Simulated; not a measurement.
**Geometry relaxation of Ta4N5 (part 2 of 2)**

Ta4N5 (9 atoms in the cell); DFT LDA, scalar-relativistic, plane waves, PAW, no spin polarisation; cutoff 420 eV, 6×6×6 k-mesh, Gaussian smearing of 0.1 eV. The structure derives from a Materials Project entry.

Geometry of the input (Å; fractional positions):
```
-3.4363  3.4363  2.1375
3.4363  -3.4363  2.1375
3.4363  3.4363  -2.1375
Ta 0.7828  0.6054  0.3882
Ta 0.3946  0.7828  0.1774
Ta 0.6054  0.2172  0.8226
Ta 0.2172  0.3946  0.6118
N  0.5000  0.5000  0.0000
N  0.9085  0.3090  0.2175
N  0.6910  0.9085  0.5994
N  0.3090  0.0915  0.4006
N  0.0915  0.6910  0.7825
```

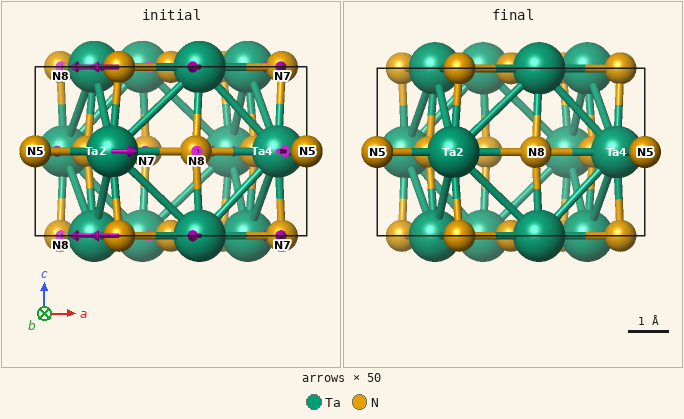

*Before (left) and after (right) the relaxation, at one scale (ball-and-stick view of the cell 2 times as large as that of the calculation, set on its symmetry axes, along the b axis). The pink arrows give the displacements (without the part carried along by the change of the cell), magnified 50 times.*

Over 3 geometry steps the energy falls by 15.2 meV per atom. The largest force component goes from 0.18 to 0.018 eV/Å. Pressure: −11.18 GPa at the start and 0.00 GPa at the end. The largest moves relative to the cell, 0.015 Å, are those of N6, N7, N8 and N9. By element the largest moves are N 0.015 Å, Ta 0.014 Å. The drawn cell changes as follows: a = b 6.873 → 6.776 Å (−1.4 %), c 4.275 → 4.240 Å (−0.8 %); the volume changes by −3.6 %. Among the contacts that change: Ta1–Ta2 3.174 → 3.123 Å, Ta1–N9 2.202 → 2.164 Å, Ta1–N6 2.212 → 2.185 Å, Ta1–N7 2.176 → 2.150 Å. The space group stays I4/m (No. 87). The energy change given includes the shifts at the re-selections in mid-walk, which come without any move. A last SCF at the same geometry on a re-selected plane-wave basis shifts the energy by +0.1 meV per atom. (Atoms are counted from 1 in the order of the input.)

```
basis re-selected at this cell: Δ(F+E_penalty+E_count) = +5.381e-4 eV, ΔP = -0.005 GPa vs the last step (what re-selecting the basis moved, of the pressure what is left beyond the Pulay correction that the steps carried, after the strain that the cell walked since its last selection, with what the two solves' SCF thresholds leave and, on support functions, any second-order correction that the steps lacked; it is no measure of the basis error at this ecutwfc). This SCF's stress stands 1.48e-1 GPa from its target on what of the cell is left free (relax.cell.stress_tol is 5.00e-1 GPa) and its largest allowed force component is 1.79e-2 eV/Å (relax.f_tol is 5.00e-2 eV/Å): within both
SCF converged after 4 iterations
Free energy (F): -40611.562133 eV
Harris-Foulkes:  -40611.562133 eV  (|F-HF|=6.98e-10)
Internal energy: -40611.552455 eV  (E = F + TS)
E sigma→0 (E₀):  -40611.557294 eV
Entropy (-TS):   -0.009678 eV (-1.075 meV/atom)
Fermi energy:    18.391769 eV
--- Per-component energies (eV) ---
  E_band       = -326.558816
  E_kinetic    = 2133.022758
  E_local      = -3180.939748  (includes V_loc(G=0)·N_el)
  E_nonlocal   = 316.905578
  E_hartree    = 1092.639590
  E_xc         = -1171.066585
  E_vxc        = -1204.374498  (∫ρ·V_xc dr)
  E_paw        = -33188.759563  (= ΣΔE_a)
  E_vpaw       = -576.452943  (= ΣTr[D̂ρ^β])
  E_aug_tail   = 0.001100  (compensation charges beyond the density's cutoff)
  E_ewald      = -6614.791416
  E_core_change = 1.435831  (= ΣΔE_core)
  E_smearing   = -0.009678  (= −TS)
  E_closure    = 0.000000  (closes the sum)
  Σ components = -40611.562133   (vs F -40611.562133, Δ=0.00e0)
--- Forces (eV/Å), atoms counted from 1 ---
  atom   1  Ta     0.01004952     0.01786375     0.00000000
  atom   2  Ta     0.01786375    -0.01004952     0.00000000
  atom   3  Ta    -0.01786375     0.01004952     0.00000000
  atom   4  Ta    -0.01004952    -0.01786375     0.00000000
  atom   5  N     -0.00000000    -0.00000000     0.00000000
  atom   6  N      0.00037278     0.01294263     0.00000000
  atom   7  N      0.01294263    -0.00037278     0.00000000
  atom   8  N     -0.01294263     0.00037278     0.00000000
  atom   9  N     -0.00037278    -0.01294263    -0.00000000
  max |Σ_I F_I| component: 2.17e-18 eV/Å
--- Stress (GPa, compression-positive) ---
       -0.076489      -0.000000      -0.000000
        0.000000      -0.076489      -0.000000
       -0.000000      -0.000000       0.148232
  P = ⅓ Tr σ = -0.0016 GPa (-0.016 kbar)
--- Band table (eV; the first three rows and the last of 36) ---
  k-point 0: bands = ["-50.6005", "-50.5187", "-50.5138", "-50.5138", "-17.5607", "-17.5522", "-17.3918", "-17.3918", "-17.3835", "-17.3835", "-17.2012", "-17.0379", "-16.9898", "-16.9461", "-16.8136", "-16.8136", "0.6517", "2.5646", "2.5646", "3.0501", "3.3824", "11.0952", "11.0952", "11.5789", "11.7426", "12.0549", "12.6381", "12.6381", "12.7394", "12.7825", "13.4153", "13.4153", "14.0394", "15.7894", "15.9086", "15.9086", "17.1135", "17.1135", "17.4257", "19.0072", "19.3645", "19.5433", "19.5433", "20.0859", "20.0859", "20.2370", "20.9769", "22.2074"]
  k-point 1: bands = ["-50.5960", "-50.5293", "-50.5135", "-50.5083", "-17.5827", "-17.5148", "-17.4292", "-17.4108", "-17.3851", "-17.3466", "-17.1641", "-17.0140", "-16.9930", "-16.9536", "-16.8611", "-16.8130", "0.8257", "2.4095", "2.5626", "2.9626", "3.4233", "10.8632", "10.9166", "11.8093", "11.8922", "12.0541", "12.5784", "12.7810", "13.0069", "13.2101", "13.3767", "13.5419", "13.7978", "15.1161", "15.5081", "15.7069", "16.8597", "17.0412", "17.8156", "18.6240", "19.3276", "19.6593", "19.7415", "20.0784", "20.5486", "20.6594", "21.4312", "22.3911"]
  k-point 2: bands = ["-50.5834", "-50.5462", "-50.5127", "-50.5048", "-17.6046", "-17.4994", "-17.4502", "-17.4092", "-17.3884", "-17.2770", "-17.0972", "-17.0031", "-16.9925", "-16.9764", "-16.9625", "-16.8118", "1.2776", "2.1677", "2.5365", "2.7264", "3.3906", "10.7701", "10.8894", "11.8800", "11.9678", "12.6145", "12.6484", "12.8597", "12.8976", "13.2764", "13.3661", "13.6537", "13.9031", "14.4875", "15.0759", "15.4864", "16.0265", "16.8650", "18.0385", "18.7923", "19.3748", "19.5955", "19.9968", "20.2471", "21.1588", "21.1768", "21.8915", "22.0847"]
  k-point 35: bands = ["-50.5540", "-50.5540", "-50.5238", "-50.5154", "-17.5987", "-17.5655", "-17.4417", "-17.3227", "-17.3227", "-17.1949", "-17.0997", "-17.0997", "-17.0577", "-17.0577", "-16.9185", "-16.7966", "2.0449", "2.2383", "2.2383", "2.4751", "3.0930", "10.9283", "10.9283", "11.3257", "11.3363", "12.4081", "13.5264", "13.5264", "13.5280", "13.5480", "13.5768", "13.6541", "13.6541", "14.4949", "14.9830", "14.9830", "15.1896", "16.4497", "16.7040", "17.8976", "17.8976", "21.0855", "21.3072", "21.3072", "21.8410", "21.8965", "21.8965", "22.0211"]
--- Relaxed structure (4 steps of the walk, 4 accepted, 2 SCFs on fresh bases) ---
  F+E_penalty+E_count = -40611.56213267 eV   max|allowed force component| = 1.786e-2 eV/Å   (the final SCF, on the basis selected at the relaxed cell)
  cell:  # Å, volume = 97.3382 Å³
    - [-3.3881079022182594, 3.3881079022182594, 2.119868378635929]
    - [3.3881079022182594, -3.3881079022182594, 2.119868378635929]
    - [3.3881079022182594, 3.3881079022182594, -2.119868378635929]
  atoms:
    - { symbol: Ta, position: [0.784751862680307, 0.6046412823980002, 0.38939314507830725] }
    - { symbol: Ta, position: [0.3953587176019996, 0.7847518626803069, 0.18011058028230661] }
    - { symbol: Ta, position: [0.6046412823980003, 0.21524813731969306, 0.8198894197176934] }
    - { symbol: Ta, position: [0.21524813731969306, 0.39535871760199964, 0.6106068549216928] }
    - { symbol: N, position: [0.49999999999999983, 0.49999999999999994, 1.108692179555686e-19] }
    - { symbol: N, position: [0.9083567616233599, 0.30680423135275503, 0.21516099297611482] }
    - { symbol: N, position: [0.6931957686472449, 0.9083567616233597, 0.6015525302706048] }
    - { symbol: N, position: [0.30680423135275503, 0.09164323837664023, 0.39844746972939526] }
    - { symbol: N, position: [0.09164323837664015, 0.6931957686472452, 0.7848390070238854] }
```

**Trajectory as extended XYZ (Å, eV, eV/Å), 6 frames, from step=1 to step=6**
```
9
Lattice="-3.4363 3.4363 2.1375 3.4363 -3.4363 2.1375 3.4363 3.4363 -2.1375" Properties=species:S:1:pos:R:3:forces:R:3 step=1 energy=-40611.42591 pressure_GPa=-11.18
Ta    0.7245    1.9437    2.1375   -0.1087   0.1807   0.0000
Ta    1.9437   -0.7245    2.1375    0.1807   0.1087   0.0000
Ta    1.4925    4.1608    0.0000   -0.1807  -0.1087   0.0000
Ta    2.7118    1.4925    0.0000    0.1087  -0.1807   0.0000
N     0.0000    0.0000    2.1375    0.0000   0.0000   0.0000
N    -1.3124    2.8072    2.1375    0.0992  -0.1228   0.0000
N     2.8072    1.3124    2.1375   -0.1228  -0.0992   0.0000
N     0.6291    2.1239    0.0000    0.1228   0.0992   0.0000
N     4.7487    0.6291    0.0000   -0.0992   0.1228   0.0000
9
Lattice="-3.3695 3.3695 2.1098 3.3695 -3.3695 2.1098 3.3695 3.3695 -2.1098" Properties=species:S:1:pos:R:3:forces:R:3 step=2 energy=-40611.55261 pressure_GPa=5.74
Ta    0.7007    1.9214    2.1098    0.1075   0.0232   0.0000
Ta    1.9214   -0.7007    2.1098    0.0232  -0.1075   0.0000
Ta    1.4481    4.0702    0.0000   -0.0232   0.1075   0.0000
Ta    2.6688    1.4481    0.0000   -0.1075  -0.0232   0.0000
N     0.0000    0.0000    2.1098    0.0000   0.0000   0.0000
N    -1.3088    2.7514    2.1098   -0.0340   0.0659   0.0000
N     2.7514    1.3088    2.1098    0.0659   0.0340   0.0000
N     0.6181    2.0607    0.0000   -0.0659  -0.0340   0.0000
N     4.6783    0.6181    0.0000    0.0340  -0.0659   0.0000
9
Lattice="-3.3904 3.3904 2.1200 3.3904 -3.3904 2.1200 3.3904 3.3904 -2.1200" Properties=species:S:1:pos:R:3:forces:R:3 step=3 energy=-40611.57367 pressure_GPa=-0.26
Ta    0.7091    1.9302    2.1200    0.0175   0.0252   0.0000
Ta    1.9302   -0.7091    2.1200    0.0252  -0.0175   0.0000
Ta    1.4602    4.0995    0.0000   -0.0252   0.0175   0.0000
Ta    2.6813    1.4602    0.0000   -0.0175  -0.0252   0.0000
N     0.0000    0.0000    2.1200    0.0000   0.0000   0.0000
N    -1.3097    2.7683    2.1200    0.0091   0.0220   0.0000
N     2.7683    1.3097    2.1200    0.0220  -0.0091   0.0000
N     0.6221    2.0807    0.0000   -0.0220   0.0091   0.0000
N     4.7001    0.6221    0.0000   -0.0091  -0.0220   0.0000
9
Lattice="-3.3904 3.3904 2.1200 3.3904 -3.3904 2.1200 3.3904 3.3904 -2.1200" Properties=species:S:1:pos:R:3:forces:R:3 step=4 energy=-40611.56169 pressure_GPa=-0.46
Ta    0.7091    1.9302    2.1200    0.0175   0.0249   0.0000
Ta    1.9302   -0.7091    2.1200    0.0249  -0.0175   0.0000
Ta    1.4602    4.0995    0.0000   -0.0249   0.0175   0.0000
Ta    2.6813    1.4602    0.0000   -0.0175  -0.0249   0.0000
N     0.0000    0.0000    2.1200    0.0000   0.0000   0.0000
N    -1.3097    2.7683    2.1200    0.0093   0.0224   0.0000
N     2.7683    1.3097    2.1200    0.0224  -0.0093   0.0000
N     0.6221    2.0807    0.0000   -0.0224   0.0093   0.0000
N     4.7001    0.6221    0.0000   -0.0093  -0.0224   0.0000
9
Lattice="-3.3881 3.3881 2.1199 3.3881 -3.3881 2.1199 3.3881 3.3881 -2.1199" Properties=species:S:1:pos:R:3:forces:R:3 step=5 energy=-40611.56267 pressure_GPa=0.00
Ta    0.7091    1.9295    2.1199    0.0100   0.0182   0.0000
Ta    1.9295   -0.7091    2.1199    0.0182  -0.0100   0.0000
Ta    1.4586    4.0972    0.0000   -0.0182   0.0100   0.0000
Ta    2.6790    1.4586    0.0000   -0.0100  -0.0182   0.0000
N     0.0000    0.0000    2.1199    0.0000   0.0000   0.0000
N    -1.3091    2.7671    2.1199    0.0004   0.0129   0.0000
N     2.7671    1.3091    2.1199    0.0129  -0.0004   0.0000
N     0.6210    2.0790    0.0000   -0.0129   0.0004   0.0000
N     4.6972    0.6210    0.0000   -0.0004  -0.0129   0.0000
9
Lattice="-3.3881 3.3881 2.1199 3.3881 -3.3881 2.1199 3.3881 3.3881 -2.1199" Properties=species:S:1:pos:R:3:forces:R:3 step=6 energy=-40611.56213 pressure_GPa=-0.00
Ta    0.7091    1.9295    2.1199    0.0100   0.0179   0.0000
Ta    1.9295   -0.7091    2.1199    0.0179  -0.0100   0.0000
Ta    1.4586    4.0972    0.0000   -0.0179   0.0100   0.0000
Ta    2.6790    1.4586    0.0000   -0.0100  -0.0179   0.0000
N     0.0000    0.0000    2.1199    0.0000   0.0000   0.0000
N    -1.3091    2.7671    2.1199    0.0004   0.0129   0.0000
N     2.7671    1.3091    2.1199    0.0129  -0.0004   0.0000
N     0.6210    2.0790    0.0000   -0.0129   0.0004   0.0000
N     4.6972    0.6210    0.0000   -0.0004  -0.0129   0.0000
```

**Key numbers**

```csv
quantity,value
outcome,converged
space group (tolerance 0.01 Å),I4/m (87)
electrons treated,77
free energy,−40611.5621 eV
Fermi energy,18.392 eV
gap on the k-point mesh,none (metallic)
pressure,0.00 GPa
final volume,97.34 Å³
largest force (length of the vector) at the end,0.020 eV/Å
final cell,"a = 5.240 Å, b = 5.240 Å, c = 5.240 Å, α = 99.42°, β = 99.42°, γ = 132.27°"
wall time,39 s (CPU time 2.3 min)
peak memory,0.55 GiB
```

Spin–orbit coupling is left out, which matters for Ta. The cell holds an odd number of electrons but the run has no spin polarisation.

Hardware: 4 threads of Intel Xeon at 2.5 GHz (Skylake/Cascade Lake). The host was shared, and the program was a development build.
